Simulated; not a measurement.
TiO₂

```cif
data_structure
_symmetry_space_group_name_H-M 'P 1'
_symmetry_Int_Tables_number 1
_cell_length_a 5.9463
_cell_length_b 6.5747
_cell_length_c 6.5748
_cell_angle_alpha 90.000
_cell_angle_beta 90.000
_cell_angle_gamma 90.000
_cell_volume 257.05
loop_
_atom_site_label
_atom_site_type_symbol
_atom_site_fract_x
_atom_site_fract_y
_atom_site_fract_z
_atom_site_occupancy
Ti1 Ti 0.25000 0.75000 0.25000 1
Ti2 Ti 0.75000 0.25000 0.75000 1
Ti3 Ti 0.25000 0.25000 0.75000 1
Ti4 Ti 0.75000 0.75000 0.25000 1
Ti5 Ti 0.00000 0.25000 0.24524 1
Ti6 Ti 0.50000 0.75000 0.74524 1
Ti7 Ti 0.50000 0.25000 0.25476 1
Ti8 Ti 0.00000 0.75000 0.75476 1
O1 O 0.25015 0.25000 0.44508 1
O2 O 0.75015 0.75000 0.94508 1
O3 O 0.74985 0.25000 0.44508 1
O4 O 0.24985 0.75000 0.94508 1
O5 O 0.00000 0.05490 0.74962 1
O6 O 0.50000 0.55490 0.24962 1
O7 O 0.00000 0.44510 0.74962 1
O8 O 0.50000 0.94510 0.24962 1
O9 O 0.00000 0.55490 0.25038 1
O10 O 0.50000 0.05490 0.75038 1
O11 O 0.75015 0.25000 0.05492 1
O12 O 0.25015 0.75000 0.55492 1
O13 O 0.00000 0.94510 0.25038 1
O14 O 0.50000 0.44510 0.75038 1
O15 O 0.24985 0.25000 0.05492 1
O16 O 0.74985 0.75000 0.55492 1
```

Space group Imma; a cell that goes back to a database of computed crystals (as listed there, or changed since), not necessarily the ambient phase.

The calculation used Kohn-Sham DFT of a periodic cell, PBE, built-in PAW.

In a PAW calculation such maps are meaningful between the atoms, not at the nuclei.

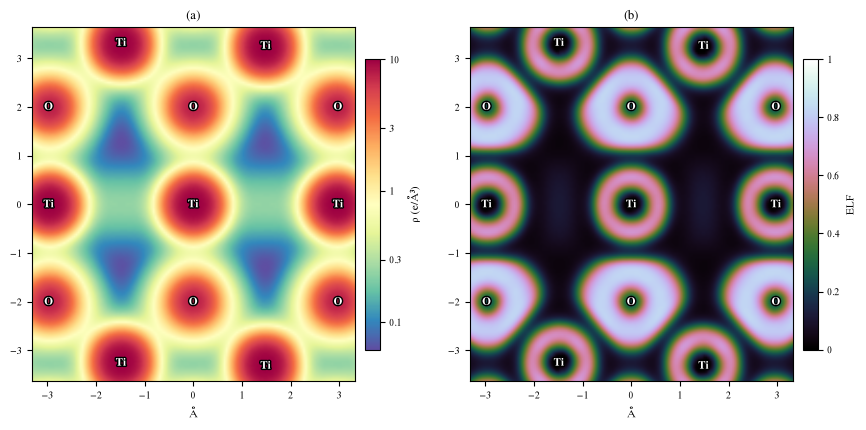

Figure 1. (a) valence charge density (pseudo); (b) ELF on the (010) plane of the conventional cell.

Question: Describe what can be read from this map.

Answer: The section cuts through Ti and O sites. Ti–O (1.94 Å): ρ is about 0.74 e/Å³ halfway; the ELF peaks at about 0.80 in the valence shell of O, 0.6 Å from its nucleus, and is about 0.20 at the midpoint; no shared electron pair shows on this line. Ti–O (2.00 Å): ρ is about 0.62 e/Å³ halfway; the ELF peaks at about 0.85 in the valence shell of O, 0.6 Å from its nucleus, and is about 0.20 at the midpoint (no localised pair shows between them). Between the atoms the lowest density in this plane is 0.06 e/Å³. The features right at Ti lie inside the PAW spheres, where the map follows smoothed inner orbitals and isn't to be read closely.

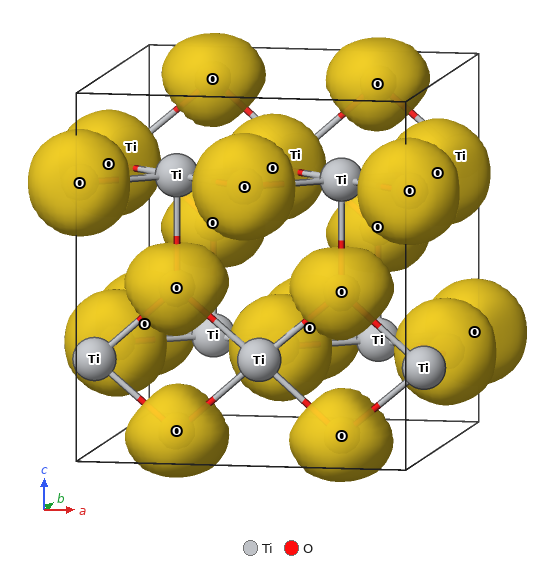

Figure 2. Isosurface of the electron localisation function at 0.65 (yellow), seen slightly off an axis. Core shells and regions of very low density are left out. Sticks mark near contacts.

Question: Identify the bonds, lone pairs and shells in this picture.

Answer: The surface consists of 16 regions wrapped around O (the valence shell of each), counted in one cell of 24 atoms. Regions shared between cells count once.


 Ti–O (1.98 Å): the ELF peaks at about 0.85 in the valence shell of O, 0.6 Å from its nucleus, and is about 0.20 at the midpoint: no localised pair shows between them.

Question: Does the calculation give a band gap?

Answer: It is gapped, with a Kohn–Sham gap of 1.8 eV on the k-point mesh (the band edges may lie off the mesh, which would make the gap smaller).

Run time: the PBE single point behind this (12 atoms in its input) took 6.6 s (wall time) on 4 threads of Arm Neoverse V2, with a peak memory of 0.66 GiB. Launch command: `dft run input.yaml --threads 4 --pin off --max-ram 11264MiB --backend cpu --events-out ev --progress --plain --runs-dir out`. The host was shared with other jobs. The program was a development build.
